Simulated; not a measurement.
## Two runs on InTe

System: InTe (Fm-3m, 2 atoms in the cell).
Method of the first run: Kohn-Sham DFT of a periodic cell, PBE0, built-in PAW, no spin polarisation.

The structure derives from an entry of the Crystallography Open Database. Text and figures count atoms from 1; the logs count them from 0 in places.

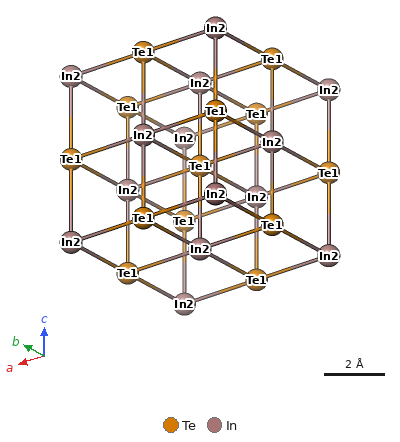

The structure (ball-and-stick view of the cell 4 times as large as that of the calculation, set on its symmetry axes, seen at an oblique angle; atoms are numbered from 1 in the order of the input). An atom can appear more than once, as a periodic image. Near neighbours in the periodic cell (some may lie outside the picture): Te has 6 In at 3.08 Å; In has 6 Te at 3.08 Å.

**Input file, the first run**
```yaml
crystal:
  lattice:
    - [0.0, 3.08, 3.08]
    - [3.08, 0.0, 3.08]
    - [3.08, 3.08, 0.0]
  atoms:
    - { symbol: Te, position: [0.5, 0.5, 0.5] }
    - { symbol: In, position: [0.0, 0.0, 0.0] }
hamiltonian:
  xc: pbe0
  pseudopotentials: { kind: paw }
kpoints:
  mp_grid: { grid: [4, 4, 4] }
scf:
  occupations: { method: fermi_dirac, width: 0.05 }
output:
  forces: true
  stress: true
  eigenvalues: true
```

Hardware: 1 × NVIDIA H100 80GB HBM3, 2 threads of AMD EPYC (Zen 3), 1656 GiB of memory available, shared host.

**Output, shortened to warnings, some set-up lines, iterations and results (the first run)**
```
Warning: output.stress: scf.convergence.dr2_threshold = 1e-7 eV (the SCF's general default) is looser than the 2e-10 eV advised for a printed stress (1e-10 eV for each atom of the cell: 2). What an SCF threshold leaves in a stress goes as its square root, and in the free energy as the threshold itself, and one threshold admits the most on a small cell: of the crystals measured, under no hybrid …
Warning: output.stress: scf.exx.energy_threshold = 1e-6 eV is looser than the 2e-8 eV advised for a stress under a hybrid functional (1e-8 eV for each atom of the cell: 2). Every SCF of the exchange loop can meet its threshold on dr2 while the loop round them stops early: no threshold on dr2 bounds what that leaves in the stress. Set scf.exx.energy_threshold to 2e-8 eV or tighter. The threshold …
Basis set: ecut = 420 eV, 1139 PW (Γ), exchange–correlation on 60×60×60 points (8 copies of the dense FFT grid, shifted against one another)
Symmetry: 48 space group operations
k-points: 8 of 64
Initial density: superposition of atomic densities (neutral atoms: chi_scale 0, normalization atom), corrected by the library's trained network
[...]
SCF iter   1: F=—  HF=-12578.436678 eV  |F-HF|=—  |Δ(HF+E_count)|=         —  Δρ=1.33e-3  dr2=7.09e-4  ethr=1.77e-3  ⟨swp⟩=9.5  Hψ=639  notcnv=0
SCF iter   2: F=—  HF=-12578.437454 eV  |F-HF|=—  |Δ(HF+E_count)|=   7.77e-4  Δρ=5.12e-4  dr2=8.36e-5  ethr=2.44e-6  ⟨swp⟩=5.1  Hψ=510  notcnv=0  defer=2
SCF iter   3: F=—  HF=-12578.437522 eV  |F-HF|=—  |Δ(HF+E_count)|=   6.71e-5  Δρ=2.12e-4  dr2=1.72e-5  ethr=2.88e-7  ⟨swp⟩=3.5  Hψ=309  notcnv=0  defer=1
SCF iter   4: F=—  HF=-12578.437533 eV  |F-HF|=—  |Δ(HF+E_count)|=   1.12e-5  Δρ=2.37e-5  dr2=1.54e-7  ethr=5.67e-10  ⟨swp⟩=4.2  Hψ=756  notcnv=0
SCF iter   5: F=—  HF=-12578.437533 eV  |F-HF|=—  |Δ(HF+E_count)|=   2.51e-7  Δρ=7.53e-6  dr2=1.59e-8  ethr=5.32e-10  ⟨swp⟩=3.8  Hψ=350  notcnv=0
[... 10 lines ...]
SCF iter   1: F=—  HF=-12585.221558 eV  |F-HF|=—  |Δ(HF+E_count)|=         —  Δρ=4.44e-5  dr2=4.86e-6  ethr=1.08e-6  ⟨swp⟩=2.4  Hψ=307  notcnv=0
SCF iter   2: F=—  HF=-12585.221557 eV  |F-HF|=—  |Δ(HF+E_count)|=   5.76e-7  Δρ=1.29e-5  dr2=2.53e-6  ethr=8.63e-9  ⟨swp⟩=4.0  Hψ=387  notcnv=0
SCF iter   3: F=—  HF=-12585.221603 eV  |F-HF|=—  |Δ(HF+E_count)|=   4.62e-5  Δρ=1.48e-5  dr2=2.20e-7  ethr=1.09e-10  ⟨swp⟩=4.9  Hψ=583  notcnv=0
SCF iter   4: F=-12585.221603 eV  HF=-12585.221603 eV  |F-HF|=3.09e-10  |Δ(HF+E_count)|=   8.73e-8  Δρ=2.47e-6  dr2=1.20e-8  ethr=1.09e-10  ⟨swp⟩=4.0  Hψ=412  notcnv=0
SCF 3 converged in 4 iterations: F = -12585.221603 eV  dr2 = 1.20e-8
  Residual-converged pass: ⟨swp⟩=3.1  Hψ=285  notcnv=0  max |occ|·‖R‖ = 2.4e-6 eV (tolerance 2.4e-6 eV)  dr2=1.20e-8  dr2_onsite=4.97e-10  max |Δocc| = 4.4e-16
hybrid outer 2: dexx = +2.323e-7 eV, tail = 3.03e-8 eV, Δε = 4.45e-3 eV (about 2.56e-4 eV left of the loop's levels)
hybrid SCF converged: 2 outer / 10 inner (+7 warm-up), last move |dexx| = 2.32e-7 eV, tail = 3.03e-8 eV
Stability not checked: this state was not tested for a lower state beside it, because the functional holds exact exchange (a hybrid, or Hartree-Fock), whose exchange loop this test does not read (fock_operator; see scf.lower_state_search)
Free energy (F): -12585.221603 eV
Frozen-core exchange: fock
Harris-Foulkes:  -12585.221603 eV  (|F-HF|=3.09e-10)
Internal energy: -12585.215633 eV  (E = F + TS)
E sigma→0 (E₀):  -12585.218618 eV
Entropy (-TS):   -0.005970 eV (-2.985 meV/atom)
Fermi energy:    9.055794 eV
--- Per-component energies (eV) ---
  E_band       = -345.511284
  E_kinetic    = 422.347928
  E_local      = -2316.740654  (includes V_loc(G=0)·N_el)
  E_nonlocal   = 55.573701
  E_hartree    = 1224.589724
  E_xc         = -261.562114
  E_vxc        = -157.603756  (∫ρ·V_xc dr)
  E_exx        = -89.263814  (= α·E_x^exact, valence–valence)
  E_paw        = -8813.174380  (= ΣΔE_a)
  E_vpaw       = -619.739984  (= ΣTr[D̂ρ^β])
  E_aug_tail   = -0.000142  (compensation charges beyond the density's cutoff)
  E_ewald      = -2807.340929
  E_core_change = 0.355046  (= ΣΔE_core)
  E_smearing   = -0.005970  (= −TS)
  E_closure    = 0.000000  (closes the sum)
  Σ components = -12585.221603   (vs F -12585.221603, Δ=1.82e-12)
--- Forces (eV/Å), atoms counted from 1 ---
  atom   1  Te    -0.00000000     0.00000000    -0.00000000
  atom   2  In     0.00000000     0.00000000    -0.00000000
  max |Σ_I F_I| component: 9.66e-30 eV/Å
--- Stress (GPa, compression-positive) ---
        0.746034      -0.000000       0.000000
       -0.000000       0.746034       0.000000
        0.000000       0.000000       0.746034
  P = ⅓ Tr σ = 0.7460 GPa (7.460 kbar)
```

The second run used a changed input.

**The two runs side by side**

| quantity | the first run | the second run |
| --- | --- | --- |
| outcome | converged | converged |
| free energy per atom (eV) | −6292.6108 | −6292.5284 |
| energy per atom, smearing taken to zero (eV) | −6292.6093 | −6292.5275 |
| gap on the mesh (eV) | 0.00 | 0.00 |
| pressure (GPa) | 0.75 | 1.21 |
| largest force (eV/Å) | 0.000 | 0.000 |
| SCF iterations | 17 | 24 |
| irreducible k-points | 8 | 16 |
| plane waves at Γ | 1139 | 1139 |
| wall time (shared host) | 16 s | 23 s |

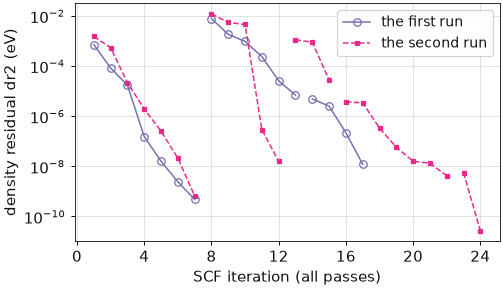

Convergence of the two runs: density residual dr2 against the SCF iteration. A break in a curve parts two SCF passes. The first run takes 17 iterations in all, and the second run takes 24.

What was changed in the input?

The change (lines with − go, lines with + come):
```diff
-  mp_grid: { grid: [4, 4, 4] }
+  mp_grid: { grid: [6, 6, 6] }
```

The free energy of the second run is 82.4 meV per atom higher, which measures how much it depends on this numerical setting. The pressure goes from 0.75 to 1.21 GPa. The SCF takes 24 iterations against 17. The irreducible k-points go from 8 to 16. On the same kind of shared host the second run took about 1.5 times as long.

**Output, shortened to warnings, some set-up lines, iterations and results (the second run)**
```
Warning: output.stress: scf.convergence.dr2_threshold = 1e-7 eV (the SCF's general default) is looser than the 2e-10 eV advised for a printed stress (1e-10 eV for each atom of the cell: 2). What an SCF threshold leaves in a stress goes as its square root, and in the free energy as the threshold itself, and one threshold admits the most on a small cell: of the crystals measured, under no hybrid …
Warning: output.stress: scf.exx.energy_threshold = 1e-6 eV is looser than the 2e-8 eV advised for a stress under a hybrid functional (1e-8 eV for each atom of the cell: 2). Every SCF of the exchange loop can meet its threshold on dr2 while the loop round them stops early: no threshold on dr2 bounds what that leaves in the stress. Set scf.exx.energy_threshold to 2e-8 eV or tighter. The threshold …
Basis set: ecut = 420 eV, 1139 PW (Γ), exchange–correlation on 60×60×60 points (8 copies of the dense FFT grid, shifted against one another)
Symmetry: 48 space group operations
k-points: 16 of 216
Initial density: superposition of atomic densities (neutral atoms: chi_scale 0, normalization atom), corrected by the library's trained network
[...]
SCF iter   1: F=—  HF=-12578.316703 eV  |F-HF|=—  |Δ(HF+E_count)|=         —  Δρ=1.43e-3  dr2=1.52e-3  ethr=1.77e-3  ⟨swp⟩=9.4  Hψ=1285  notcnv=0
SCF iter   2: F=—  HF=-12578.317317 eV  |F-HF|=—  |Δ(HF+E_count)|=   6.15e-4  Δρ=7.96e-4  dr2=5.44e-4  ethr=5.24e-6  ⟨swp⟩=4.9  Hψ=895  notcnv=0  defer=3
SCF iter   3: F=—  HF=-12578.317310 eV  |F-HF|=—  |Δ(HF+E_count)|=   7.26e-6  Δρ=1.40e-4  dr2=2.17e-5  ethr=7.60e-8  ⟨swp⟩=3.8  Hψ=1269  notcnv=0
SCF iter   4: F=—  HF=-12578.317318 eV  |F-HF|=—  |Δ(HF+E_count)|=   7.73e-6  Δρ=4.97e-5  dr2=1.95e-6  ethr=7.49e-8  ⟨swp⟩=3.1  Hψ=615  notcnv=0
SCF iter   5: F=—  HF=-12578.317320 eV  |F-HF|=—  |Δ(HF+E_count)|=   1.87e-6  Δρ=1.84e-5  dr2=2.52e-7  ethr=6.71e-9  ⟨swp⟩=3.1  Hψ=718  notcnv=0
[... 19 lines ...]
SCF iter   7: F=-12585.056810 eV  HF=-12585.056810 eV  |F-HF|=3.09e-9  |Δ(HF+E_count)|=   1.09e-7  Δρ=1.91e-6  dr2=4.19e-9  ethr=1.00e-12  ⟨swp⟩=4.8  Hψ=956  notcnv=0
SCF 4 converged in 7 iterations: F = -12585.056810 eV  dr2 = 4.19e-9
SCF iter   1: F=—  HF=-12585.056810 eV  |F-HF|=—  |Δ(HF+E_count)|=         —  Δρ=2.25e-6  dr2=5.63e-9  ethr=4.60e-10  ⟨swp⟩=4.6  Hψ=674  notcnv=0
SCF iter   2: F=-12585.056810 eV  HF=-12585.056810 eV  |F-HF|=3.64e-12  |Δ(HF+E_count)|=   2.40e-9  Δρ=1.38e-7  dr2=2.72e-11  ethr=1.94e-11  ⟨swp⟩=3.1  Hψ=592  notcnv=0
SCF 5 converged in 2 iterations: F = -12585.056810 eV  dr2 = 2.72e-11
  Residual-converged pass: ⟨swp⟩=2.9  Hψ=586  notcnv=0  max |occ|·‖R‖ = 2.3e-6 eV (tolerance 2.4e-6 eV)  dr2=2.59e-11  dr2_onsite=1.13e-11  max |Δocc| = 5.7e-14
hybrid outer 4: dexx = +8.879e-11 eV, tail = 8.16e-11 eV, Δε = 8.80e-5 eV (about 2.34e-5 eV left of the loop's levels), ΔF = 7.10e-29 eV/Å (tail inf)
hybrid SCF converged: 4 outer / 17 inner (+7 warm-up), last move |dexx| = 8.88e-11 eV, tail = 8.16e-11 eV
Stability not checked: this state was not tested for a lower state beside it, because the functional holds exact exchange (a hybrid, or Hartree-Fock), whose exchange loop this test does not read (fock_operator; see scf.lower_state_search)
Free energy (F): -12585.056810 eV
Frozen-core exchange: fock
Harris-Foulkes:  -12585.056810 eV  (|F-HF|=3.64e-12)
Internal energy: -12585.053154 eV  (E = F + TS)
E sigma→0 (E₀):  -12585.054982 eV
Entropy (-TS):   -0.003656 eV (-1.828 meV/atom)
Fermi energy:    9.791052 eV
--- Per-component energies (eV) ---
  E_band       = -345.158561
  E_kinetic    = 422.529905
  E_local      = -2316.941324  (includes V_loc(G=0)·N_el)
  E_nonlocal   = 55.576800
  E_hartree    = 1224.742020
  E_xc         = -261.590795
  E_vxc        = -157.638150  (∫ρ·V_xc dr)
  E_exx        = -89.236932  (= α·E_x^exact, valence–valence)
  E_paw        = -8813.146805  (= ΣΔE_a)
  E_vpaw       = -619.695788  (= ΣTr[D̂ρ^β])
  E_aug_tail   = -0.000142  (compensation charges beyond the density's cutoff)
  E_ewald      = -2807.340929
  E_core_change = 0.355046  (= ΣΔE_core)
  E_smearing   = -0.003656  (= −TS)
  E_closure    = 0.000000  (closes the sum)
  Σ components = -12585.056810   (vs F -12585.056810, Δ=0.00e0)
--- Forces (eV/Å), atoms counted from 1 ---
  atom   1  Te    -0.00000000     0.00000000    -0.00000000
  atom   2  In     0.00000000    -0.00000000     0.00000000
  max |Σ_I F_I| component: 3.94e-30 eV/Å
--- Stress (GPa, compression-positive) ---
        1.206005      -0.000000      -0.000000
        0.000000       1.206005      -0.000000
       -0.000000       0.000000       1.206005
  P = ⅓ Tr σ = 1.2060 GPa (12.060 kbar)
```

For both runs: Warnings: the exchange loop's threshold is looser than advised for the stress; the SCF threshold is looser than advised for the printed stress.
